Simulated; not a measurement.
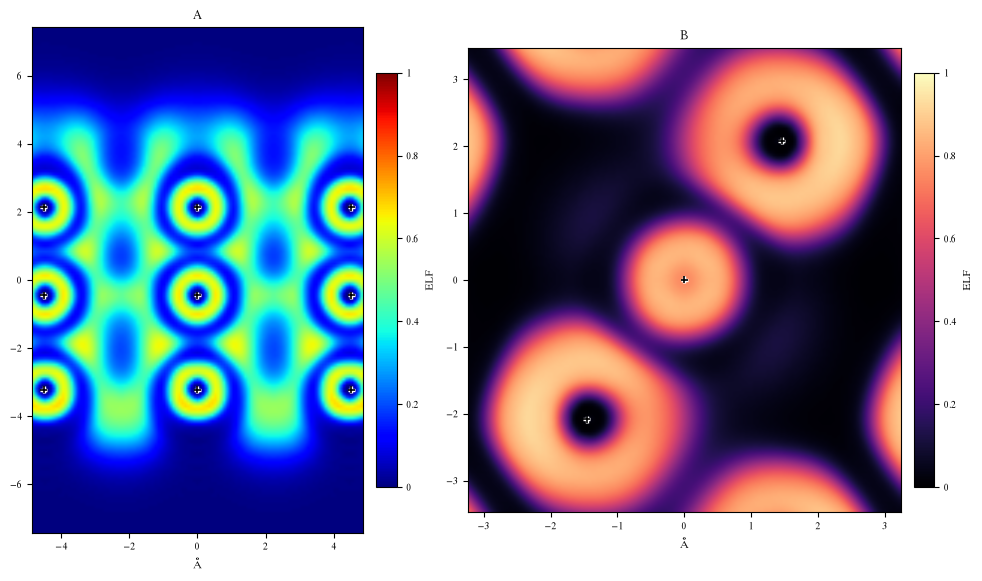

The electron localisation function of 2 systems, each on a plane through atoms (crosses mark nuclei in the plane).

Method: DFT PBE+D3(BJ), scalar-relativistic, plane waves, PAW.

System 1: Ti (slab), the (100) plane of the calculation cell, a cut from vacuum to vacuum. Relaxed with some atoms held in place (force components of up to 1.5 eV/Å remain on those); computed without spin polarisation.

```
Ti
1.0
     4.51814    0.00000    0.00000
    -2.25907    3.91282    0.00000
     0.00000    0.00000   23.45582
Ti
8
Direct
  0.66667 0.33333 0.36238
  0.33333 0.66667 0.40170
  0.00000 0.00000 0.44102
  0.66667 0.33333 0.48034
  0.33333 0.66667 0.52463
  0.00000 0.00000 0.57189
  0.66667 0.33333 0.59064
  0.33333 0.66667 0.63701
```

System 2: HfS2, the (110) plane of the conventional cell. Space group P-3m1; a structure from a database of computed crystals, not necessarily the ambient phase.

```cif
data_structure
_symmetry_space_group_name_H-M 'P 1'
_symmetry_Int_Tables_number 1
_cell_length_a 3.6059
_cell_length_b 3.6059
_cell_length_c 5.7704
_cell_angle_alpha 90.000
_cell_angle_beta 90.000
_cell_angle_gamma 120.000
_cell_volume 64.98
loop_
_atom_site_label
_atom_site_type_symbol
_atom_site_fract_x
_atom_site_fract_y
_atom_site_fract_z
_atom_site_occupancy
Hf1 Hf 0.00000 0.00000 0.00000 1
S1 S 0.66667 0.33333 0.74761 1
S2 S 0.33333 0.66667 0.25239 1
```

Question: Match each panel to its system.

Answer: Panel A is system 1, Ti: the plane holds Ti. Ti–Ti (2.59 Å): the ELF is about 0.20 at the midpoint: no shared electron pair shows on this line. Panel B is system 2, HfS2: the plane holds Hf and S. Hf–S (2.54 Å): the ELF peaks at about 0.85 in the valence shell of S, 0.8 Å from its nucleus, and is about 0.40 at the midpoint.

Wall time of the runs: PBE+D3(BJ) relaxation (8 atoms), 28 s on 4 threads of Intel Xeon 6975P-C (Granite Rapids); PBE+D3(BJ) cell relaxation (3 atoms), 49 s on one thread of Arm Neoverse V2. Launch command of the longer: `dft run input.yaml --threads 1 --pin off --max-ram 2560MiB --backend cpu --events-out ev --progress --plain --runs-dir out`. This isn't a like-for-like benchmark. The hosts were shared with other jobs. The program was a development build.
